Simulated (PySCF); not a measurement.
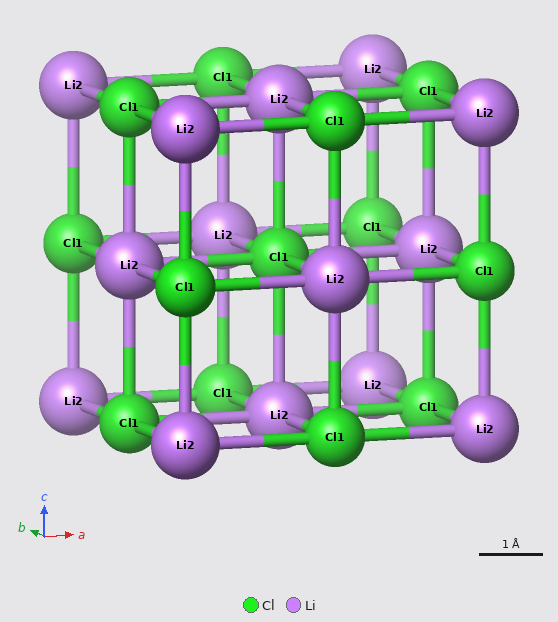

Figure 1. The input geometry (ball-and-stick view of the cell 4 times as large as that of the calculation, set on its symmetry axes, seen slightly off an axis; atoms are numbered from 1 in the order of the input). Near neighbours in the crystal (not all of them lie inside the picture): Cl has 6 Li at 2.56 Å; Li has 6 Cl at 2.56 Å.

**Charges calculation, with input and output: LiCl**

System: LiCl (2 atoms in the cell).
Method: Kohn-Sham DFT of a periodic cell in Gaussian orbitals, PBEsol, pob-tzvp-rev2 (all-electron), no spin polarisation (PySCF 2.14.0).

The structure derives from an entry of the Crystallography Open Database.

### The program's output
```
Discarded 0 diffused primitive functions, 0 contracted functions

PySCF version 2.14.0

[INPUT] verbose = 4
[INPUT] num. atoms = 2
[INPUT] num. electrons = 20
[INPUT] charge = 0
[INPUT] spin (= nelec alpha-beta = 2S) = 0
[INPUT] symmetry False subgroup None
[INPUT] Mole.unit = A
[INPUT] Symbol           X                Y                Z      unit          X                Y                Z       unit  Magmom
[INPUT]  1 Cl     2.564770000000   2.564770000000   2.564770000000 AA    4.846712872501   4.846712872501   4.846712872501 Bohr   0.0
[INPUT]  2 Li     0.000000000000   0.000000000000   0.000000000000 AA    0.000000000000   0.000000000000   0.000000000000 Bohr   0.0

nuclear repulsion = -76.208437099867
number of shells = 15
number of NR pGTOs = 56
number of NR cGTOs = 29
basis = pob-tzvp-rev2
ecp = {}
lattice vectors  a1 [0.000000000, 4.846712873, 4.846712873]
                 a2 [4.846712873, 0.000000000, 4.846712873]
                 a3 [4.846712873, 4.846712873, 0.000000000]
dimension = 3
low_dim_ft_type = None
Cell volume = 227.705
exp_to_discard = 0.1
rcut = 20.985250999143467 (nimgs = [4 4 4])
precision = 1e-08
pseudo = None
ke_cutoff = 3836754.415207448
    = [6045 6045 6045] mesh (220896541125 PWs)

******** <class 'pyscf.pbc.dft.krks.KRKS'> ********
method = KRKS
initial guess = minao
damping factor = 0
level_shift factor = 0
DIIS = <class 'pyscf.scf.diis.CDIIS'>
diis_start_cycle = 1
diis_space = 8
diis_damp = 0
SCF conv_tol = 1e-07
SCF conv_tol_grad = None
SCF max_cycles = 60
direct_scf = True
direct_scf_tol = 1e-13

******** PBC SCF flags ********
N kpts = 8
Exchange divergence treatment (exxdiv) = ewald
    madelung (= occupied orbital energy shift) = 0.23649338194384045
    Total energy shift due to Ewald probe charge = -1/2 * Nelec*madelung = -2.36493381944
DF object = <pyscf.pbc.df.df.GDF object>
XC functionals = pbesol
small_rho_cutoff = 0
radial grids:
    Treutler-Ahlrichs [JCP 102, 346 (1995); DOI:10.1063/1.469408] (M4) radial grids

becke partition: Becke, JCP 88, 2547 (1988); DOI:10.1063/1.454033
pruning grids: <function nwchem_prune>
grids dens level: 3
symmetrized grids: False
atomic radii adjust function: <function treutler_atomic_radii_adjust>
Set gradient conv threshold to 0.000316228

******** <class 'pyscf.pbc.df.rsdf_builder._RSNucBuilder'> ********
mesh = [13 13 13] (2197 PWs)
ke_cutoff = 15.125427626059684
omega = 0.4900059071290883
exclude_d_aux = False
exclude_dd_block = True
j2c_eig_always = False
has_long_range = True
tot grids = 32088
cell vol = 227.704636  sum(weights) = 227.988694
nelec by numeric integration = 20.000829721788957
init E= -469.518853134756
  HOMO = 0.0820528591935  LUMO = 0.310155418499  gap/eV = 6.20699
nelec by numeric integration = 20.000473711172145
cycle= 1 E= -466.882071668723  delta_E= 2.64  |g|= 1.39  |ddm|= 6.27
  HOMO = 0.0743498599542  LUMO = 0.309660390642  gap/eV = 6.40313
nelec by numeric integration = 20.000441455382152
cycle= 2 E= -466.887260659011  delta_E= -0.00519  |g|= 0.601  |ddm|= 0.616
  HOMO = 0.0923348349105  LUMO = 0.316388037599  gap/eV = 6.09680
nelec by numeric integration = 20.000477775359784
cycle= 3 E= -466.88958650175  delta_E= -0.00233  |g|= 0.114  |ddm|= 0.419
  HOMO = 0.0859366250346  LUMO = 0.314228086923  gap/eV = 6.21213
nelec by numeric integration = 20.000464680979018
cycle= 4 E= -466.889919103284  delta_E= -0.000333  |g|= 0.000507  |ddm|= 0.126
  HOMO = 0.0859353186113  LUMO = 0.314235469532  gap/eV = 6.21236
nelec by numeric integration = 20.00046467437192
cycle= 5 E= -466.889919106055  delta_E= -2.77e-09  |g|= 9.37e-05  |ddm|= 0.0004
  HOMO = 0.0859323026616  LUMO = 0.314233961477  gap/eV = 6.21240
nelec by numeric integration = 20.000464667161513
Extra cycle  E= -466.889919106143  delta_E= -8.74e-11  |g|= 3.78e-05  |ddm|= 7.98e-05
converged SCF energy = -466.889919106143
levels (eV)
k  0.0000  0.0000  0.0000   -2723.873 -239.036 -179.884 -179.884 -179.884 -41.189 -10.950 2.338 2.338 2.338 8.551 15.615 15.615 15.615 17.441
k -0.0000 -0.0000  0.5000   -2723.873 -239.035 -179.884 -179.883 -179.883 -41.186 -10.331 -0.642 2.053 2.053 9.175 12.613 12.613 15.539 22.143
k  0.0000  0.5000 -0.0000   -2723.873 -239.035 -179.884 -179.883 -179.883 -41.186 -10.331 -0.642 2.053 2.053 9.175 12.613 12.613 15.539 22.143
k  0.0000  0.5000  0.5000   -2723.872 -239.033 -179.885 -179.884 -179.884 -41.185 -10.071 -0.687 1.196 1.196 10.283 11.761 14.795 16.787 16.787
k  0.5000  0.0000  0.0000   -2723.873 -239.035 -179.884 -179.883 -179.883 -41.186 -10.331 -0.642 2.053 2.053 9.175 12.613 12.613 15.539 22.143
k  0.5000  0.0000  0.5000   -2723.872 -239.033 -179.885 -179.884 -179.884 -41.185 -10.071 -0.687 1.196 1.196 10.283 11.761 14.795 16.787 16.787
k  0.5000  0.5000  0.0000   -2723.872 -239.033 -179.885 -179.884 -179.884 -41.185 -10.071 -0.687 1.196 1.196 10.283 11.761 14.795 16.787 16.787
k  0.5000  0.5000  0.5000   -2723.873 -239.035 -179.884 -179.883 -179.883 -41.186 -10.331 -0.642 2.053 2.053 9.175 12.613 12.613 15.539 22.143
Mulliken charges [-0.56622  0.56622]
 ** Mulliken pop on meta-lowdin orthogonal AOs **
 ** Mulliken pop  **
pop of  0 Cl 1s           1.99999
pop of  0 Cl 2s           1.99961
pop of  0 Cl 3s           1.91340
pop of  0 Cl 4s           0.00197
pop of  0 Cl 5s           0.00018
pop of  0 Cl 2px          1.99987
pop of  0 Cl 2py          1.99987
pop of  0 Cl 2pz          1.99987
pop of  0 Cl 3px          1.90607
pop of  0 Cl 3py          1.90607
pop of  0 Cl 3pz          1.90607
pop of  0 Cl 4px          0.00238
pop of  0 Cl 4py          0.00238
pop of  0 Cl 4pz          0.00238
pop of  0 Cl 5px          0.00081
pop of  0 Cl 5py          0.00081
pop of  0 Cl 5pz          0.00081
pop of  0 Cl 3dxy         0.00002
pop of  0 Cl 3dyz         0.00002
pop of  0 Cl 3dz^2        0.00003
pop of  0 Cl 3dxz         0.00002
pop of  0 Cl 3dx2-y2      0.00003
pop of  1 Li 1s           1.99880
pop of  1 Li 2s           0.33568
pop of  1 Li 3s           0.00125
pop of  1 Li 4s           0.00002
pop of  1 Li 2px          0.00721
pop of  1 Li 2py          0.00721
pop of  1 Li 2pz          0.00721
 ** Mulliken atomic charges  **
charge of    0Cl =     -0.64262
charge of    1Li =      0.64262
```

This output came from the following input.

### The input
```python
import json
import numpy as np
from pyscf.pbc import gto, scf, dft, df

cell = gto.Cell()
cell.a = '''
  0.0000000000    2.5647700000    2.5647700000
  2.5647700000    0.0000000000    2.5647700000
  2.5647700000    2.5647700000    0.0000000000'''
cell.atom = '''
Cl   2.5647700000    2.5647700000    2.5647700000
Li   0.0000000000    0.0000000000    0.0000000000'''
cell.unit = 'A'
cell.basis = 'pob-tzvp-rev2'
cell.exp_to_discard = 0.1
cell.precision = 1e-08
cell.max_memory = 5880  # MB
cell.verbose = 4
cell.build()

res = {}
kpts = cell.make_kpts([2, 2, 2])
mf = dft.KRKS(cell, kpts, xc='pbesol')
mf = mf.density_fit()
mf.with_df._cderi = 'cderi.h5'  # three-centre integrals saved by an earlier run on this cell, basis and mesh
mf.conv_tol = 1e-07
mf.max_cycle = 60

mf.kernel()
res.update(converged=bool(mf.converged), e_tot=mf.e_tot, nelec=cell.nelectron, nao=cell.nao, mesh=list(map(int, cell.mesh)), a=cell.lattice_vectors().tolist(), coords=cell.atom_coords().tolist(),
           mo_energy=[np.real(x).tolist() for x in mf.mo_energy], mo_occ=[np.real(x).tolist() for x in mf.mo_occ])
res.update(kpts=cell.get_scaled_kpts(kpts).tolist())
res['parts'] = {k: float(np.real(v)) for k, v in mf.scf_summary.items() if np.isscalar(v)}
json.dump(res, open('results.json', 'w'))
if not mf.converged:
    raise SystemExit('SCF not converged')

print('levels (eV)')
for i, kp in enumerate(res['kpts'][:40]):
    print('k %7.4f %7.4f %7.4f  ' % tuple(kp), ' '.join('%.3f' % (x * 27.211386) for x in res['mo_energy'][i][:15]))

# Mulliken populations
dm, s = np.asarray(mf.make_rdm1()), np.asarray(mf.get_ovlp())
sites = cell.aoslice_by_atom()[:, 2:]
tot = np.einsum('kij,kji->i', dm, s).real / len(kpts)
res['mulliken'] = [cell.atom_charge(i) - tot[a0:a1].sum() for i, (a0, a1) in enumerate(sites)]
print('Mulliken charges', np.round(res['mulliken'], 5))
res['meta_lowdin'] = mf.mulliken_meta()[1].tolist()
res['done'] = True
json.dump(res, open('results.json', 'w'))
```

Command:
```bash
OMP_NUM_THREADS=4 python -u run.py > log
```

### Summary

```csv
quantity,value
outcome,converged
space group (tolerance 0.01 Å),Fm-3m (225)
electrons in bands,20
free energy,−12704.7219 eV
total energy,−12704.7219 eV
Fermi energy of the self-consistent step,2.338 eV
gap on the k-point mesh,6.21 eV
hardware,"4 threads of AMD EPYC (Zen 3), 192 GiB of memory available, shared host"
wall time,5.5 s (CPU time 16 s)
peak memory,0.63 GiB
```

Points of doubt noted for this run: coarse mesh. The k-point mesh may be coarse for a cell of this size, so the results may not be converged.
